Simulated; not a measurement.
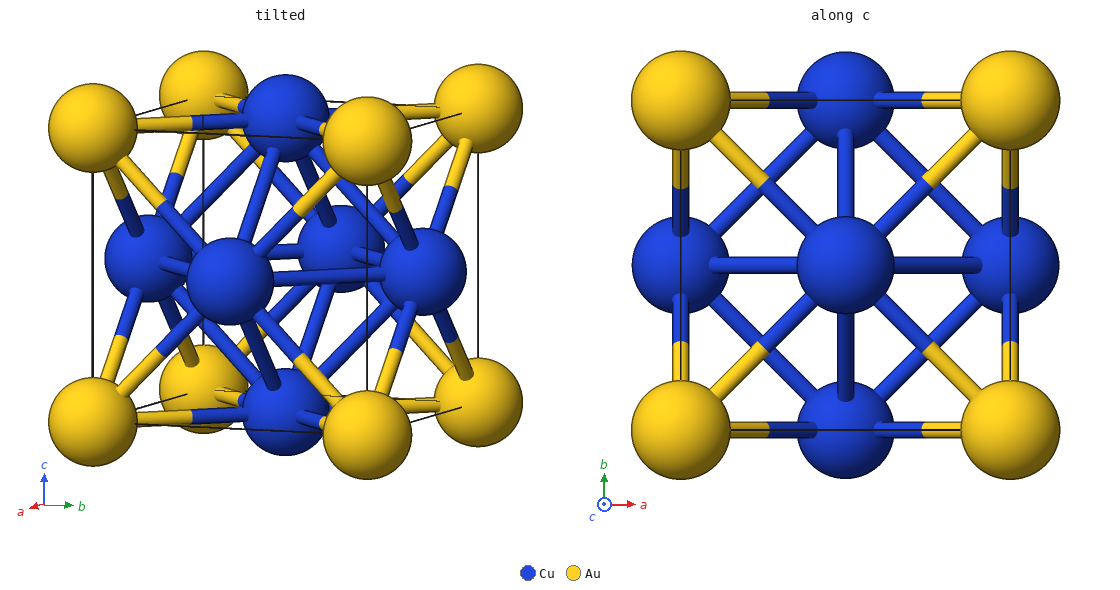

Shown here is a ball-and-stick view of the crystal, taken slightly off an axis and along the c axis. The edges of the conventional unit cell are marked.

Cu$_{3}$Au, Cu₃Au (L1₂) type, space group Pm-3m (No. 221), a = 3.779 Å, b = 3.779 Å, c = 3.779 Å, α = 90.00°, β = 90.00°, γ = 90.00°. The starting point was a structure as deposited in the Crystallography Open Database. Earlier steps of the study, as a rule a relaxation of our own, may have changed the cell and positions, so they can lie some per cent off the listed ones. A calculation with the program used it as input.

This one geometry was computed with an electronic-structure code (DFT, plane waves, PAW) at five levels of theory: LDA, PBEsol, PBE, r2SCAN and PBE with spin-orbit coupling.

Which level gives the highest pressure at this volume, and what does that say about its equilibrium volume?

Answer. Highest: PBE (0.1 GPa) and PBE with spin-orbit coupling (-0.4 GPa), which points to the largest equilibrium volume. Lowest, with the smallest volume: LDA (-13.2 GPa). Levels within 0.5 GPa of each other can't be told apart.

How does the band gap change with the level of theory?

Answer. All levels give a metal.

Collect the results in a table.

Answer.
| level | cutoff (eV) | k-mesh of the run's cell | gap (eV) | pressure (GPa) |
| --- | --- | --- | --- | --- |
| LDA | 420 | 10×10×10 | metal | -13.2 |
| PBEsol | 420 | 10×10×10 | metal | -8.0 |
| PBE | 420 | 10×10×10 | metal | 0.1 |
| r2SCAN | 500 | 10×10×10 | metal | -5.3 |
| PBE with spin-orbit coupling | 420 | 10×10×10 | metal | -0.4 |

Gaps are taken on the k-mesh or band path of each run.

Wall time of the runs with 4 atoms in the input: LDA single point, 1.3 s; PBEsol single point, 1.3 s; r2SCAN single point, 2.9 s; PBE single point, 8.3 s; PBE single point with spin-orbit coupling, 12 s. They ran on 4 threads of Intel Xeon 6975P-C (Granite Rapids). Launch command: `dft run input.yaml --threads 4 --pin off --max-ram 7168MiB --backend cpu --events-out ev --progress --plain --runs-dir out`. Each time covers all that its run computed. The hosts were shared, so the times are rough. The program was a development build.
